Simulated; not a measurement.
System: MgO₂ (space group R-3m).

How it was computed, with an electronic-structure code: plane-wave DFT, no spin polarisation; energies at scaled volumes of the given cell, shape and fractions fixed, counted from the fit's minimum, third-order Birch-Murnaghan fit. All runs: no spin polarisation.

k mesh 10×10×10; occupations Fermi–Dirac; smearing width 0.05 eV; potentials built-in PAW.

Settings that differ: r2SCAN: density cutoff 2000 eV, wave cutoff 500 eV; PBEsol: density cutoff 1680 eV, wave cutoff 420 eV.

Describe the result: the energy against volume, with one curve for each functional. The cases: r2SCAN; PBEsol.

The fitted equilibrium volumes, smallest first, are r2SCAN 9.978, PBEsol 10.010 Å³/atom. The fitted bulk moduli, smallest first, are PBEsol 140.0, r2SCAN 146.1 GPa.

r2SCAN:
```json
{"volume (Å³/atom)": "9.77", "energy (meV/atom)": "2.11"}
{"volume (Å³/atom)": "9.97", "energy (meV/atom)": "0.00"}
{"volume (Å³/atom)": "10.18", "energy (meV/atom)": "1.84"}
{"volume (Å³/atom)": "10.39", "energy (meV/atom)": "7.24"}
{"volume (Å³/atom)": "10.60", "energy (meV/atom)": "15.83"}
{"volume (Å³/atom)": "10.81", "energy (meV/atom)": "27.29"}
{"volume (Å³/atom)": "11.01", "energy (meV/atom)": "41.32"}
```

PBEsol:
```json
{"volume (Å³/atom)": "9.77", "energy (meV/atom)": "2.70"}
{"volume (Å³/atom)": "9.97", "energy (meV/atom)": "0.05"}
{"volume (Å³/atom)": "10.18", "energy (meV/atom)": "1.27"}
{"volume (Å³/atom)": "10.39", "energy (meV/atom)": "5.90"}
{"volume (Å³/atom)": "10.60", "energy (meV/atom)": "13.67"}
{"volume (Å³/atom)": "10.81", "energy (meV/atom)": "24.21"}
{"volume (Å³/atom)": "11.01", "energy (meV/atom)": "37.26"}
```

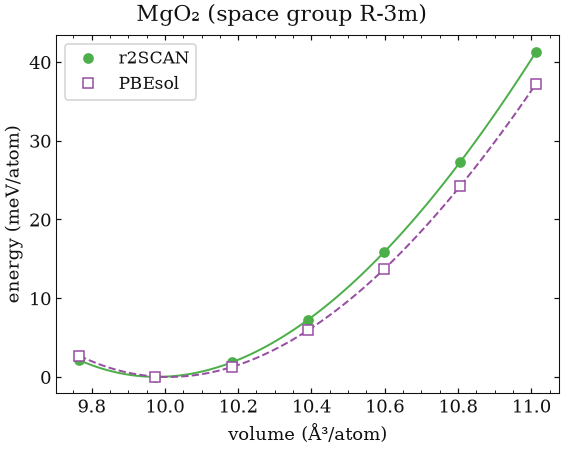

Keep in mind: the atomic fractions, and in a volume scan the shape, are frozen while scaling, which makes layered, chain and framework solids too stiff.

Wall-clock times with 3 atoms in the input: PBEsol single point (7 runs), 1.9 to 2.7 s each on one thread; r2SCAN single point (7 runs), 2.8 to 3.6 s each on 2 threads; PBEsol equation of state, 16 s on one thread; r2SCAN equation of state, 22 s on 2 threads. They ran on AMD EPYC 7R43 (Zen 3) or Intel Xeon at 2.3 GHz. The times give a sense of scale, and aren't a controlled comparison. The hosts were shared, and the program was a development build.
